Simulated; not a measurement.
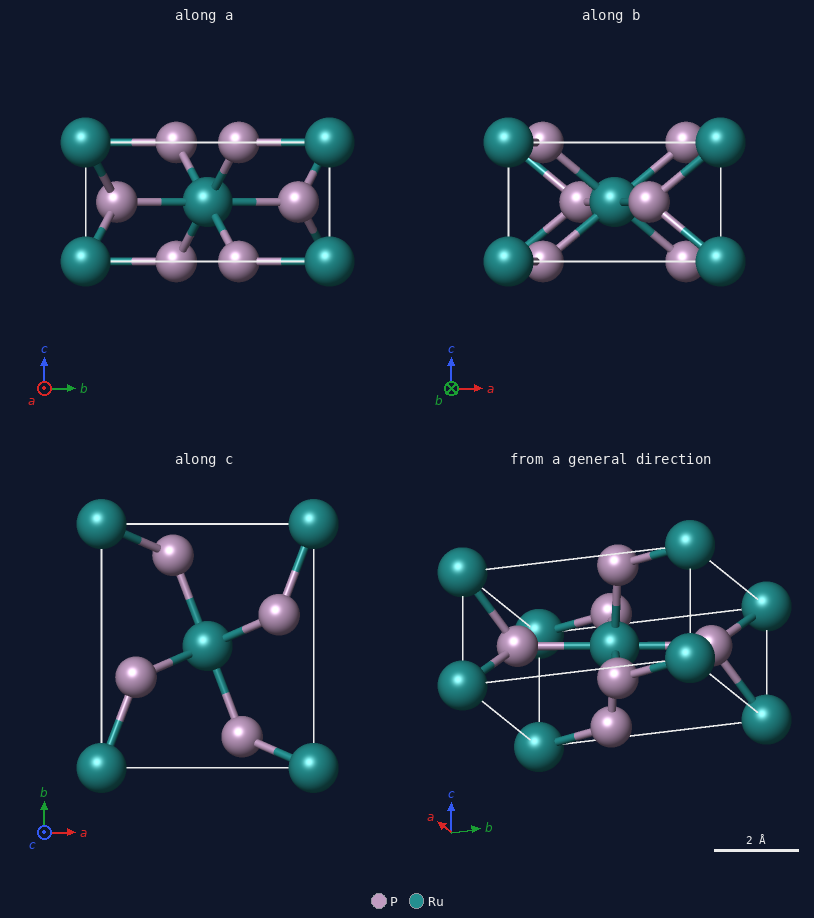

Drawn in the ball-and-stick manner and seen along the a axis, along the b axis, along the c axis and from a general direction. The conventional unit cell is drawn as a box.

Connected in the drawing: P–P up to 2.48 Å, P–Ru up to 2.93 Å (cut-off distances).

**What is the formula unit?**

P₂Ru. The cell holds 4 P, 2 Ru, counting shared atoms by their share.

**Give the crystal system and centring.**

Primitive orthorhombic.

**What lies around Ru?**

Six P in a distorted octahedral arrangement at about 2.3 Å. Not all metal-metal contacts are counted.

**How do the bonded atoms link up through the crystal?**

The bonds build a three-dimensional framework.

It goes back to a structure listed in the Materials Project. The final geometry of a relaxation with DFT, LDA, plane waves, PAW is shown.

Cost: the LDA relaxation behind this (6 atoms in its input) took 15 s (wall time) on 2 threads of AMD EPYC 7R13 (Zen 3), with a peak memory of 0.55 GiB. The host was shared, and the program was a development build.
